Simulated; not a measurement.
# Calculations on ScOF

## 1. A change

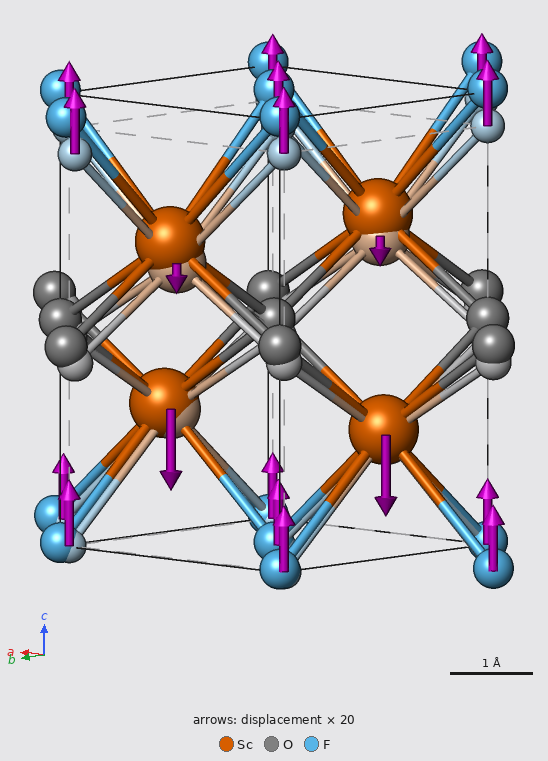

Solid ScOF (set up in P4/nmm) in its unrelaxed database cell, drawn pale, and a changed version of it, drawn solid. The purple arrows show how the atoms are displaced (without the part that the change of the cell carries along), magnified 20 times. Besides, the cell is strained by +8.1 % along c and +2.1 % across it (volume +12.8 %). Style: ball-and-stick. Shown: the cell of the calculation, from a free direction.

The calculation used DFT PBEsol, scalar-relativistic, plane waves, PAW. (plane-wave cutoff 420 eV; k-point mesh 6 × 6 × 6; occupations gaussian; smearing width 0.02 eV; no spin polarisation)

### How are the atoms displaced, and what does the calculation give?

Atoms are displaced by up to 0.05 Å (root mean square over those that move 0.04 Å) relative to the cell. No relaxation follows. Energy change: +145 meV per atom. The pressure goes from −6.4 to −19.3 GPa. The principal stresses (compression positive) are −26.7 GPa along c and −15.6 GPa across it. The largest force is 1.4 eV/Å, on a Sc atom. The forces point partly back along the displacements (cosine −0.33). Near-neighbour distances before and after: F–Sc 2.367 → 2.417 to 2.518 Å, O–Sc 2.103 → 2.171 to 2.208 Å. The space group (tolerance 0.01 Å) goes from P4/nmm (No. 129) to P4mm (No. 99).

## 2. A change

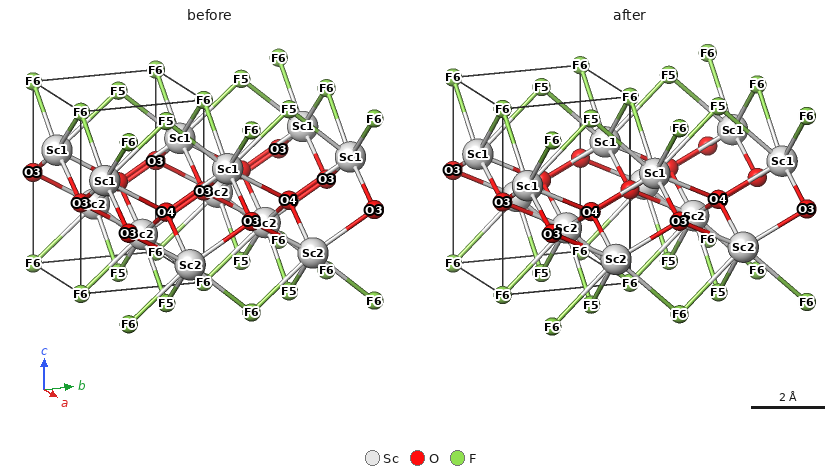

Left: a symmetric starting cell of ScOF. Right: the same structure after one change, at the same scale. Style: ball-and-stick. Shown: the cell of the calculation, repeated 2 × 2 × 1 with one cell outlined, slightly off an axis.

These are results of DFT r2SCAN, scalar-relativistic, plane waves, PAW, not measurements. Settings: plane-wave cutoff 500 eV; k-point mesh 6 × 6 × 6; occupations gaussian; smearing width 0.02 eV; no spin polarisation.

**Which change leads from the left to the right?**

The cell is strained by +2.2 % along c and +3.7 % across it (volume +9.8 %) and the Sc atoms are displaced by 0.18 Å relative to the cell: Sc2 0.18 Å along +c. No relaxation follows. The starting cell wasn't computed here and needn't be at equilibrium, so the pressure needn't be due to the change alone.

**And its effect?**

The pressure is −9.8 GPa (not all of it need come from the change, since the unchanged cell can be under pressure at this level too). The principal stresses (compression positive) are −9.6 GPa along c and −9.9 GPa across it. The largest forces, 3 eV/Å, act on Sc1 and Sc2; on Sc1 it points along +c. The forces point straight back along the displacements (cosine −1.00). Among the bonded contacts that change: F–Sc 2.367 → 2.556 Å, O–Sc 2.103 → 2.089 Å. The space group stays P4/nmm (No. 129).

## 3. Distortion

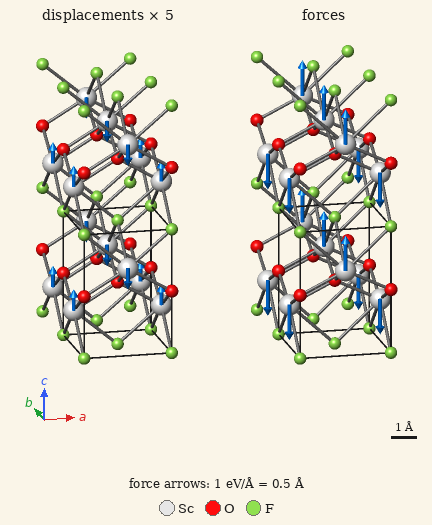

Left: a symmetric starting cell of ScOF, with blue arrows for the displacements applied to it (without the part that the change of the cell carries along). Right: the displaced structure with the computed forces. Besides, the cell is strained by +2.2 % along c and +3.7 % across it (volume +9.8 %). A ball-and-stick model of the cell of the calculation, repeated 1 × 2 × 2 with one cell outlined, seen slightly off an axis.

Method: DFT r2SCAN, scalar-relativistic, plane waves, PAW. Set-up: plane-wave cutoff 500 eV; k-point mesh 6 × 6 × 6; occupations gaussian; smearing width 0.02 eV; no spin polarisation.

> How do the forces relate to the distortion?

The Sc atoms are displaced by 0.18 Å relative to the cell. No relaxation follows. The starting cell wasn't computed here and needn't be at equilibrium, so the pressure needn't be due to the change alone. Among the bonded contacts that change: F–Sc 2.367 → 2.556 Å, O–Sc 2.103 → 2.089 Å. The space group stays P4/nmm (No. 129). The pressure is −9.8 GPa (not all of it need come from the change, since the unchanged cell can be under pressure at this level too). The principal stresses (compression positive) are −9.6 GPa along c and −9.9 GPa across it. The largest forces, 3 eV/Å, act on 2 Sc atoms of the calculation's cell. The forces point straight back along the displacements (cosine −1.00).

Wall times with 6 atoms in the input: PBEsol single point (2 runs), 6.1 to 8 s each; r2SCAN single point, 14 s. They ran on one thread (processor not recorded). Each time covers all that its run computed. The program was a development build.
